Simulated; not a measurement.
System: PtS, space group P4_2/mmc (No. 131).

The given structure:
```yaml
crystal:
  lattice:
    - [3.49446, 0.00000, 0.00000]
    - [0.00000, 3.49446, 0.00000]
    - [0.00000, 0.00000, 6.11629]
  atoms:
    - { symbol: Pt, position: [0.00000, 0.50000, 0.00000] }
    - { symbol: Pt, position: [0.50000, 0.00000, 0.50000] }
    - { symbol: S, position: [0.00000, 0.00000, 0.25000] }
    - { symbol: S, position: [0.00000, 0.00000, 0.75000] }
```

Method: plane-wave DFT, no spin polarisation; energies at scaled volumes of the given cell, shape and fractions fixed, counted from the fit's minimum, third-order Birch-Murnaghan fit. Level: PBEsol.

k mesh 8×8×5; occupations Fermi–Dirac; smearing width 0.05 eV; potentials built-in PAW; wave cutoff 420 eV; density cutoff 1680 eV.

Describe the result: the energy and pressure against volume. The volume takes the values 17.55, 17.93, 18.30, 18.67, 19.05, 19.42, 19.79 Å³/atom.

A third-order Birch–Murnaghan fit gives V0 = 18.31 Å³/atom, B0 = 160 GPa and B′ = 5.1. The energy is 16.87 meV/atom at volume 17.55 Å³/atom and 51.32 meV/atom at 19.79 Å³/atom; the lowest computed point is at volume 18.30 Å³/atom (0.00 meV/atom). The pressure falls from 7.47 GPa at volume 17.55 Å³/atom to −10.22 GPa at 19.79 Å³/atom, and changes sign near 18.31 Å³/atom.

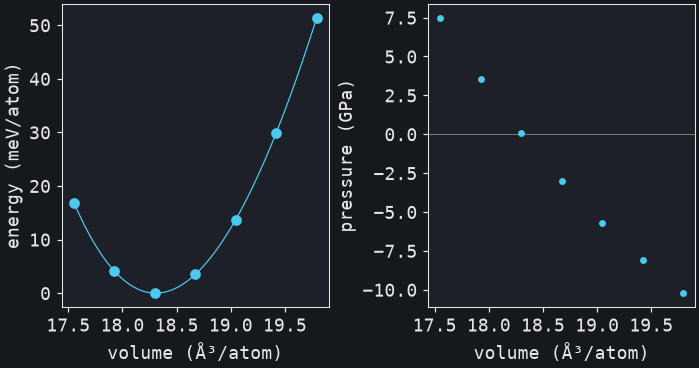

Caveats: spin-orbit coupling left out, heavy elements; the atomic fractions, and in a volume scan the shape, are frozen while scaling, which makes layered, chain and framework solids too stiff.

Run time: the PBEsol equation of state behind this (4 atoms in its input) took 60 s on 2 threads of Intel Xeon at 2.5 GHz (Skylake/Cascade Lake). The host was shared with other jobs. The program was a development build.
